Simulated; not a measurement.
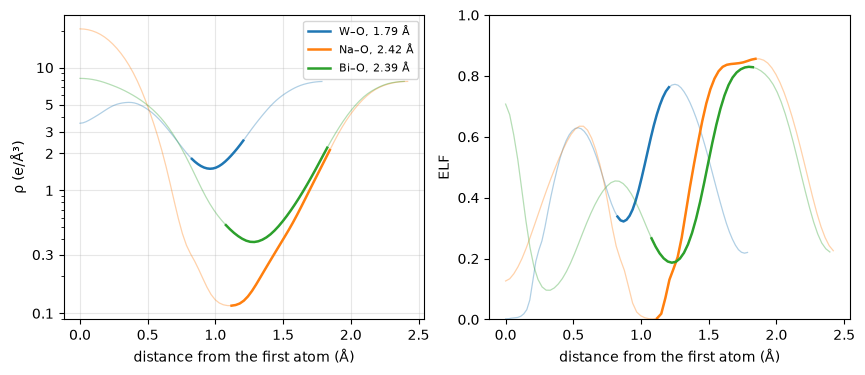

Figure. NaBiW2O8. Valence electron density and ELF along straight lines between neighbouring atoms. Thin, pale parts lie inside the atomic spheres.

Space group I-4; a structure from a database of computed crystals, not necessarily the ambient phase.

The calculation used an electronic-structure code, DFT LDA, scalar-relativistic, plane waves, PAW.

Core electrons are frozen (PAW), and the valence fields are smoothed inside the atomic spheres.

```
Na Bi W O
1.0
     5.20594    0.00000    0.00000
     0.00000    5.20594    0.00000
     0.00000    0.00000   11.09633
Na Bi W O
2 2 4 16
Direct
  0.00000 0.00000 0.50000
  0.50000 0.50000 0.00000
  0.50000 0.00000 0.25000
  0.00000 0.50000 0.75000
  0.00000 0.00000 0.00000
  0.50000 0.50000 0.50000
  0.00000 0.50000 0.25000
  0.50000 0.00000 0.75000
  0.65912 0.26365 0.41029
  0.15912 0.76365 0.91029
  0.34088 0.73635 0.41029
  0.84088 0.23635 0.91029
  0.76215 0.33628 0.16287
  0.26215 0.83628 0.66287
  0.23785 0.66372 0.16287
  0.73785 0.16372 0.66287
  0.33628 0.23785 0.83713
  0.83628 0.73785 0.33713
  0.16372 0.26215 0.33713
  0.66372 0.76215 0.83713
  0.23635 0.15912 0.08971
  0.73635 0.65912 0.58971
  0.26365 0.34088 0.58971
  0.76365 0.84088 0.08971
```

Question: Compare the contacts.

Answer: W–O (1.79 Å): ρ is about 1.6 e/Å³ halfway; the ELF peaks at about 0.75 in the valence shell of O, 0.5 Å from its nucleus, and drops to about 0.30 between the two atoms.
Na–O (2.42 Å): ρ at the midpoint is about 0.13 e/Å³; the ELF is about 0.15 at the midpoint; a largely ionic contact.
Bi–O (2.39 Å): ρ is about 0.41 e/Å³ halfway; the ELF is about 0.20 at the midpoint (no shared electron pair shows on this line).

Cost: the LDA single point behind this (12 atoms in its input) took 2.3 min of wall time on 4 threads of Arm Neoverse N1, with a peak memory of 1.1 GiB. Launch command: `dft run input.yaml --threads 4 --pin off --max-ram 10240MiB --backend cpu --events-out ev --progress --plain --runs-dir out`. The host was shared with other jobs. The program was a development build.
